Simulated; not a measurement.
# Mg₁₆H₂CO₁₆F₂: geometry relaxation (part 2 of 4)

The same run, continued: Mg₁₆H₂CO₁₆F₂ (slab, 37 atoms in the cell); DFT PBE, scalar-relativistic, plane waves, PAW, no spin polarisation; cutoff 420 eV, 3×3×1 k-mesh, Gaussian smearing of 0.05 eV. The structure derives from an entry of the Crystallography Open Database. The input holds or restrains some coordinates. Forces given for the steps count only the free coordinates. It belongs to a series of runs on one base structure; here: 1 CH2F2 a cell, tilted, over a bridge O-Mg site.

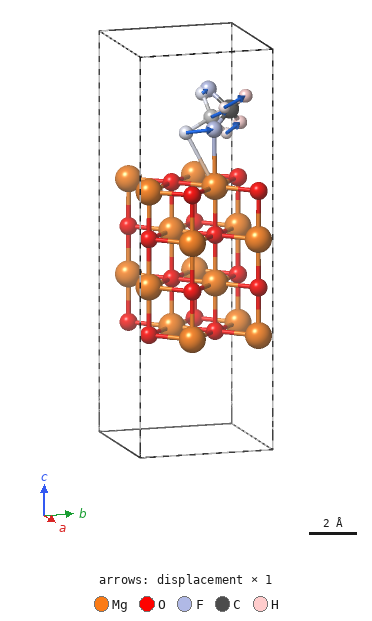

Start (faint) and end (solid) with the displacements as blue arrows, at true length (ball-and-stick view of the cell of the calculation, with the vacuum cut short (origin shifted), seen slightly off an axis). F35 moves most: 1.23 Å. By element the largest moves are F 1.23 Å, H 1.20 Å, C 0.92 Å, Mg 0.05 Å, O 0.03 Å. The cell doesn't change. Among the contacts that change: Mg25–F35 2.745 → 2.533 Å, O21–Mg25 2.108 → 2.146 Å, Mg18–O31 2.147 → 2.174 Å, O22–Mg26 2.108 → 2.090 Å. Among the angles that change: Mg25–F35–C34 89.4° → 119.7°, O21–Mg25–F35 152.5° → 178.9°, O32–Mg25–F35 65.3° → 89.9°. Over 14 geometry steps the energy falls by 0.326 eV per cell of the calculation. Largest force component: 0.67 eV/Å at the start, 0.014 eV/Å at the end. (Atoms are counted from 1 in the order of the input.)

```
WARN: The output density's exchange-correlation potential varies sharply where the density is thin. Do not read a vacuum level from v_tot or v_xc, or from such a field of the output density. On a cell that repeats whose density bears no net charge and no dipole along the vacuum's axis use v_es (v_loc + v_h of the components); under efield.dipole_correction with no amplitude use v_es + v_field, which holds any external_charges[].barrier, or the levels of the report's work_function block, which leave it out; under a non-zero efield.amplitude the vacuum is tilted and has no level; on a cell that repeats and bears such a dipole with no correction it is tilted too, and efield.dipole_correction with no amplitude gives each side of its ramp a level where efield: is served; in a cell that repeats whose density bears a net charge (total_charge, or a fill off its count) it is curved and has none; of a slab under crystal.periodic whose density bears no net charge use v_es, which has a level on each side, short of where the two are joined; of another it falls or rises all the way out and has none; of a slab beside external_charges read slab_vacuum_level instead, which it has where they leave it neutral. The grid or the basis barely resolves most such structure, and the values can differ between equally converged runs; as a rule a tighter scf.convergence.dr2_threshold does not remove it. Where the density itself ripples (under the LDA too) a higher basis.ecutwfc lessens it. The files hold the spikes' plane waves up to the density's cutoff. Files: v_tot_of_output_density and the like, and their columns of v_z.tsv (output.write_potential); v_xc_of_output_density and the like, and their columns of v_comp_z.tsv (output.write_potential_components). Measured: with its Gaussian average of σ = 0.25 Å subtracted twice, the exchange-correlation potential is over 0.1 eV at 2505 of the grid points where the equally averaged density (valence and model cores) is under 1e-3 e/Å³, and 1.46 eV at the most among them, at an averaged density of 9.8e-4 e/Å³. The input density's (outcome.potential() and, of a run that writes arrays, v_tot and v_xc) is over 0.1 eV, so measured, at 2506 points of its own thin density, 1.46 eV at the most. See output.write_potential in the manual, Limitations
SCF converged after 7 iterations
Free energy (F): -41801.039081 eV
Harris-Foulkes:  -41801.039081 eV  (|F-HF|=4.06e-8)
Internal energy: -41801.039081 eV  (E = F + TS)
E sigma→0 (E₀):  -41801.039081 eV
Fermi energy:    1.181152 eV
Dipole field:    D = -0.009446 V/Å  (p = -0.049163 e·Å, saw-weighted, corrected)
Work function:   Φ+ = 3.4259 eV   Φ− = 3.1800 eV
Levels:          The Fermi level and band energies are counted from a zero that moves with the ramp; work functions are not
--- Per-component energies (eV) ---
  E_band       = -7109.435137
  E_kinetic    = 4586.509252
  E_local      = -354510.739300  (includes V_loc(G=0)·N_el)
  E_nonlocal   = 2460.574193
  E_hartree    = 171965.883638
  E_xc         = -1895.587265
  E_vxc        = -2425.982768  (∫ρ·V_xc dr)
  E_paw        = -7703.689950  (= ΣΔE_a)
  E_vpaw       = -1147.818853  (= ΣTr[D̂ρ^β])
  E_aug_tail   = 0.040740  (compensation charges beyond the density's cutoff)
  E_efield     = 0.000232  (sawtooth field / dipole correction)
  E_vefield    = -3.780678  (∫n·V_field dr)
  E_ewald      = 143295.969377
  E_smearing   = -0.000000  (= −TS)
  E_closure    = -0.000000  (closes the sum)
  Σ components = -41801.039081   (vs F -41801.039081, Δ=0.00e0)
--- Forces (eV/Å), atoms counted from 1 ---
  atom   1  Mg    -0.00034378    -0.00050686     0.43930614
  atom   2  Mg    -0.00026855     0.00049429     0.43402286
  atom   3  Mg     0.00038495    -0.00053353     0.44126644
  atom   4  Mg     0.00030513     0.00051724     0.43793068
  atom   5  O     -0.00111013     0.00163207    -0.43690012
  atom   6  O     -0.00114919    -0.00165497    -0.43708379
  atom   7  O      0.00117162     0.00175509    -0.43689089
  atom   8  O      0.00120855    -0.00177584    -0.43777102
  atom   9  Mg     0.00779543    -0.01136749    -0.00618173
  atom  10  Mg     0.00728454     0.01104318    -0.02590190
  atom  11  Mg    -0.00672670    -0.00957413    -0.02481771
  atom  12  Mg    -0.00617686     0.00919938    -0.01092252
  atom  13  O      0.00569561     0.00976992     0.01532332
  atom  14  O      0.00779907    -0.01035255     0.00823563
  atom  15  O     -0.00436908     0.00917221     0.02570521
  atom  16  O     -0.00634499    -0.00965282     0.01216874
  atom  17  Mg     0.00129408     0.00116602    -0.00082954
  atom  18  Mg     0.00136131    -0.00117422    -0.00225147
  atom  19  Mg    -0.00136447     0.00128039    -0.00044657
  atom  20  Mg    -0.00154641    -0.00111255    -0.00032777
  atom  21  O     -0.00060186     0.00057737    -0.00085755
  atom  22  O     -0.00039140    -0.00091172     0.00067034
  atom  23  O      0.00047454     0.00077343     0.00069850
  atom  24  O      0.00043439    -0.00049910     0.00207587
  atom  25  Mg     0.00205225    -0.00071881     0.00061316
  atom  26  Mg     0.00096412     0.00037688    -0.00076499
  atom  27  Mg    -0.00133276    -0.00166790    -0.00322316
  atom  28  Mg    -0.00145510     0.00148601    -0.00284292
  atom  29  O      0.00081666    -0.00004776     0.00222575
  atom  30  O     -0.00008075    -0.00037383     0.00252098
  atom  31  O     -0.00233838     0.00130389     0.00265514
  atom  32  O     -0.00010056    -0.00021824     0.00162227
  atom  33  F     -0.00343765    -0.00246439     0.00492714
  atom  34  C      0.01320891     0.01368230    -0.00324407
  atom  35  F     -0.00457926     0.00380493     0.00204714
  atom  36  H     -0.00778974    -0.00719066    -0.00515587
  atom  37  H     -0.00070545    -0.00625944     0.00236025
  max |Σ_I F_I| component: 3.81e-5 eV/Å
--- Band table (eV; the first three rows and the last of 5) ---
  k-point 0: bands = ["-73.3958", "-73.3931", "-73.3925", "-73.3902", "-73.2241", "-73.2208", "-73.2079", "-73.1603", "-72.8618", "-72.8274", "-72.8147", "-72.8085", "-72.7911", "-72.7872", "-72.7839", "-72.7752", "-40.2253", "-40.2218", "-40.2212", "-40.2178", "-40.1389", "-40.1388", "-40.1309", "-40.1308", "-40.0997", "-40.0996", "-40.0948", "-40.0947", "-40.0516", "-40.0421", "-40.0358", "-39.9889", "-39.9684", "-39.9626", "-39.9515", "-39.9384", "-39.9300", "-39.9209", "-39.8805", "-39.8773",
      "-39.6338", "-39.6315", "-39.6257", "-39.6085", "-39.6061", "-39.5913", "-39.5858", "-39.5734", "-39.5720", "-39.5695", "-39.5647", "-39.5640", "-39.5617", "-39.5599", "-39.5581", "-39.5523", "-39.5464", "-39.5437", "-39.5402", "-39.5319", "-39.5317", "-39.5302", "-39.5230", "-39.5219", "-26.9317", "-25.5431", "-17.3494", "-16.8385", "-16.4130", "-16.3591", "-16.3270", "-16.3233", "-16.2947", "-16.1105", "-16.0674", "-16.0448", "-16.0373", "-16.0369", "-15.8827", "-15.8366",
      "-15.7570", "-15.5773", "-13.0103", "-8.9386", "-8.8261", "-8.7897", "-5.6455", "-5.4827", "-5.1382", "-4.6083", "-4.5996", "-4.5616", "-4.5399", "-4.1293", "-4.1291", "-4.0222", "-3.9475", "-3.9386", "-3.8415", "-3.8185", "-3.6767", "-3.4654", "-3.4632", "-3.0614", "-2.6283", "-2.6268", "-2.0170", "-1.9804", "-1.9797", "-1.9564", "-1.9366", "-1.8570", "-1.8090", "-1.7712", "-1.7559", "-1.5848", "-1.5847", "-1.1757", "-1.1755", "-1.1697",
      "-1.1681", "-1.1518", "-1.1012", "-1.0956", "-1.0704", "-1.0391", "-1.0387", "-1.0209", "-0.9913", "-0.9743", "-0.8657", "-0.8657", "-0.7157", "-0.7154", "-0.6913", "-0.6823", "-0.4759", "-0.4754", "2.8374", "3.3137", "4.0755", "4.6040", "5.0393", "5.3939", "5.5265", "5.9375", "5.9394", "5.9404", "6.0869", "6.8091", "6.9477", "6.9901", "7.0243", "7.1619", "7.4251", "7.4724", "7.5701", "7.6537", "7.8367", "7.9638",
      "7.9961", "8.1017", "8.1912", "8.3474", "8.3675", "8.5905", "8.6330", "8.6735", "8.6882", "8.7624", "8.8163", "8.9349", "8.9846", "9.0318", "9.0411"]
  k-point 1: bands = ["-73.3954", "-73.3932", "-73.3924", "-73.3906", "-73.2241", "-73.2208", "-73.2080", "-73.1603", "-72.8618", "-72.8274", "-72.8148", "-72.8085", "-72.7910", "-72.7871", "-72.7841", "-72.7753", "-40.2247", "-40.2221", "-40.2208", "-40.2186", "-40.1370", "-40.1327", "-40.1291", "-40.1219", "-40.1094", "-40.1038", "-40.0986", "-40.0958", "-40.0516", "-40.0417", "-40.0361", "-39.9890", "-39.9679", "-39.9549", "-39.9472", "-39.9387", "-39.9302", "-39.9289", "-39.8840", "-39.8779",
      "-39.6325", "-39.6274", "-39.6249", "-39.6067", "-39.5998", "-39.5899", "-39.5826", "-39.5771", "-39.5743", "-39.5726", "-39.5713", "-39.5620", "-39.5616", "-39.5563", "-39.5533", "-39.5509", "-39.5461", "-39.5435", "-39.5401", "-39.5383", "-39.5318", "-39.5315", "-39.5309", "-39.5221", "-26.9316", "-25.5431", "-17.1746", "-16.7493", "-16.6997", "-16.4062", "-16.3163", "-16.2582", "-16.2027", "-16.1785", "-16.1180", "-16.0528", "-16.0182", "-15.9701", "-15.9205", "-15.8302",
      "-15.7890", "-15.6501", "-13.0123", "-8.9384", "-8.8257", "-8.7910", "-5.6428", "-5.4652", "-5.1370", "-4.3676", "-4.3219", "-4.1964", "-4.1115", "-4.0122", "-4.0012", "-3.9048", "-3.8459", "-3.7620", "-3.6924", "-3.6589", "-3.5428", "-3.4229", "-3.2749", "-3.2266", "-2.5797", "-2.5081", "-2.4712", "-2.4629", "-2.2087", "-2.0393", "-1.9915", "-1.8383", "-1.7663", "-1.7290", "-1.6847", "-1.6174", "-1.5941", "-1.5462", "-1.5429", "-1.5276",
      "-1.5195", "-1.5067", "-1.3435", "-1.3019", "-1.1401", "-1.1350", "-1.0504", "-1.0471", "-1.0404", "-1.0310", "-0.9904", "-0.9372", "-0.9136", "-0.7704", "-0.7217", "-0.6532", "-0.6353", "-0.5233", "3.4269", "3.6852", "4.5469", "4.6344", "4.6847", "5.0869", "5.5850", "5.7144", "6.0801", "6.2816", "6.3291", "6.4595", "6.5542", "6.8294", "7.0443", "7.0860", "7.1825", "7.4301", "7.5263", "7.6319", "7.7705", "7.8682",
      "7.9249", "8.1043", "8.2359", "8.4245", "8.5996", "8.6544", "8.8330", "8.9125", "8.9394", "9.0879", "9.1400", "9.1626", "9.2076", "9.2736", "9.4091"]
  k-point 2: bands = ["-73.3953", "-73.3935", "-73.3921", "-73.3907", "-73.2238", "-73.2212", "-73.2079", "-73.1603", "-72.8618", "-72.8274", "-72.8148", "-72.8086", "-72.7908", "-72.7875", "-72.7838", "-72.7754", "-40.2246", "-40.2224", "-40.2205", "-40.2186", "-40.1369", "-40.1328", "-40.1291", "-40.1218", "-40.1095", "-40.1037", "-40.0985", "-40.0959", "-40.0514", "-40.0423", "-40.0357", "-39.9890", "-39.9621", "-39.9585", "-39.9524", "-39.9399", "-39.9331", "-39.9208", "-39.8836", "-39.8793",
      "-39.6320", "-39.6272", "-39.6250", "-39.6084", "-39.5989", "-39.5898", "-39.5827", "-39.5790", "-39.5738", "-39.5708", "-39.5679", "-39.5649", "-39.5613", "-39.5578", "-39.5543", "-39.5489", "-39.5461", "-39.5435", "-39.5406", "-39.5396", "-39.5316", "-39.5303", "-39.5297", "-39.5234", "-26.9314", "-25.5434", "-17.1746", "-16.7491", "-16.7000", "-16.4064", "-16.3158", "-16.2581", "-16.2026", "-16.1788", "-16.1181", "-16.0527", "-16.0180", "-15.9701", "-15.9209", "-15.8302",
      "-15.7888", "-15.6503", "-13.0103", "-8.9390", "-8.8332", "-8.7846", "-5.6318", "-5.4833", "-5.1398", "-4.3683", "-4.3225", "-4.1952", "-4.1096", "-4.0121", "-4.0012", "-3.9041", "-3.8477", "-3.7792", "-3.6702", "-3.6581", "-3.5375", "-3.4260", "-3.2760", "-3.2283", "-2.5796", "-2.5088", "-2.4722", "-2.4629", "-2.2088", "-2.0387", "-1.9916", "-1.8377", "-1.7660", "-1.7291", "-1.6848", "-1.6173", "-1.5947", "-1.5461", "-1.5418", "-1.5280",
      "-1.5208", "-1.5066", "-1.3429", "-1.3019", "-1.1401", "-1.1349", "-1.0504", "-1.0470", "-1.0402", "-1.0311", "-0.9889", "-0.9380", "-0.9145", "-0.7704", "-0.7216", "-0.6534", "-0.6351", "-0.5232", "3.4272", "3.7011", "4.5760", "4.6345", "4.7897", "5.0921", "5.5711", "5.6537", "5.9462", "6.2442", "6.2816", "6.4406", "6.6286", "6.9164", "7.0434", "7.0861", "7.0987", "7.2918", "7.6316", "7.6560", "7.7027", "7.8233",
      "7.9345", "8.2341", "8.3061", "8.5076", "8.6405", "8.7123", "8.8002", "8.8951", "8.9282", "9.0668", "9.1093", "9.1647", "9.2048", "9.2720", "9.5210"]
  k-point 4: bands = ["-73.3950", "-73.3930", "-73.3925", "-73.3912", "-73.2237", "-73.2211", "-73.2079", "-73.1603", "-72.8618", "-72.8273", "-72.8149", "-72.8086", "-72.7907", "-72.7874", "-72.7839", "-72.7755", "-40.2240", "-40.2217", "-40.2211", "-40.2194", "-40.1274", "-40.1274", "-40.1242", "-40.1229", "-40.1088", "-40.1075", "-40.1051", "-40.1050", "-40.0513", "-40.0419", "-40.0361", "-39.9890", "-39.9588", "-39.9535", "-39.9485", "-39.9395", "-39.9339", "-39.9287", "-39.8850", "-39.8820",
      "-39.6280", "-39.6265", "-39.6241", "-39.5999", "-39.5981", "-39.5886", "-39.5804", "-39.5789", "-39.5751", "-39.5741", "-39.5721", "-39.5700", "-39.5576", "-39.5545", "-39.5511", "-39.5489", "-39.5459", "-39.5431", "-39.5400", "-39.5398", "-39.5379", "-39.5321", "-39.5309", "-39.5302", "-26.9314", "-25.5434", "-17.0163", "-16.6472", "-16.6221", "-16.5768", "-16.3690", "-16.3276", "-16.3094", "-16.1570", "-16.1217", "-15.9948", "-15.9935", "-15.9670", "-15.8830", "-15.8718",
      "-15.8357", "-15.7186", "-13.0124", "-8.9390", "-8.8325", "-8.7862", "-5.6300", "-5.4661", "-5.1395", "-3.9772", "-3.9731", "-3.9242", "-3.9206", "-3.7796", "-3.7653", "-3.7337", "-3.6317", "-3.6178", "-3.3581", "-3.3495", "-3.3010", "-3.2510", "-3.2372", "-3.2227", "-3.0039", "-2.5954", "-2.4354", "-2.4236", "-2.4119", "-2.4002", "-2.2289", "-2.1316", "-2.0830", "-2.0690", "-1.8945", "-1.8861", "-1.7595", "-1.7582", "-1.7342", "-1.6567",
      "-1.4438", "-1.4156", "-1.4116", "-1.3954", "-1.2878", "-1.2642", "-1.2624", "-1.1657", "-1.1603", "-1.0511", "-1.0184", "-1.0171", "-0.9366", "-0.9155", "-0.8329", "-0.8115", "-0.8089", "-0.6413", "3.9031", "4.0696", "4.7493", "5.0594", "5.0595", "5.0759", "5.3502", "5.5591", "5.8937", "6.1177", "6.1212", "6.4353", "6.5536", "6.7921", "6.9039", "6.9473", "7.1595", "7.3472", "7.5359", "7.6681", "7.7087", "7.7942",
      "7.9669", "8.0411", "8.2387", "8.2933", "8.3508", "8.4568", "8.5536", "8.6271", "8.7998", "8.9456", "9.1345", "9.2419", "9.3636", "9.5097", "9.5277"]
```

Timing: the PBE relaxation behind this (37 atoms in its input) needed 4 min (wall time) on 4 threads of Intel Xeon 6975P-C (Granite Rapids), with a peak memory of 3.3 GiB. Launch command: `dft run input.yaml --threads 4 --pin off --max-ram 10240MiB --backend cpu --events-out ev --progress --plain --runs-dir out`. The host was shared, and the program was a development build.
